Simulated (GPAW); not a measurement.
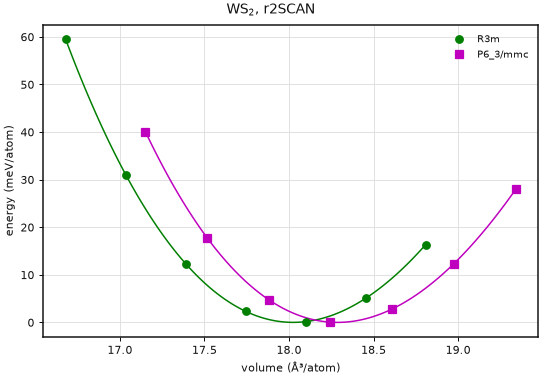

Plotted: energy against volume, with one curve for each structure, for WS₂. Each energy curve has its own zero, so the curves don't rank the structures.

Method: PAW DFT in plane waves, on a grid or in atomic orbitals, no spin polarisation; energies at scaled volumes of the given cell, shape and fractions fixed, counted from the fit's minimum, third-order Birch-Murnaghan fit (GPAW 26.7.0). Level: r2SCAN.

```tsv
setting	value
occupations	Fermi–Dirac
smearing width	0.05 eV
potentials	GPAW PAW data sets (gpaw data 1.2.1)
wave cutoff	600 eV
```

Settings that differ: R3m: k mesh 7×7×7; P6_3/mmc: k mesh 6×6×2.

Tabulate the plotted points.

R3m:
| volume (Å³/atom) | energy (meV/atom) |
| --- | --- |
| 16.68 | 59.48 |
| 17.03 | 31.06 |
| 17.39 | 12.32 |
| 17.74 | 2.32 |
| 18.10 | 0.16 |
| 18.45 | 5.08 |
| 18.81 | 16.36 |

P6_3/mmc:
| volume (Å³/atom) | energy (meV/atom) |
| --- | --- |
| 17.15 | 40.08 |
| 17.52 | 17.78 |
| 17.88 | 4.75 |
| 18.25 | 0.06 |
| 18.61 | 2.82 |
| 18.97 | 12.36 |
| 19.34 | 27.96 |

Caveats: the fit and the printed pressures may not fully agree, or the minimum may lie near the end of the range; the atomic fractions, and in a volume scan the shape, are frozen while scaling, which makes layered, chain and framework solids too stiff.

Time and hardware: of two timed runs behind this (r2SCAN equation of state; inputs of 3 to 6 atoms), the shorter needed 4.1 min of wall time and the longer 6 min, on 4 MPI ranks of Arm Neoverse V2 or Intel Xeon 6975P-C (Granite Rapids). The hosts were shared, so the times are rough.
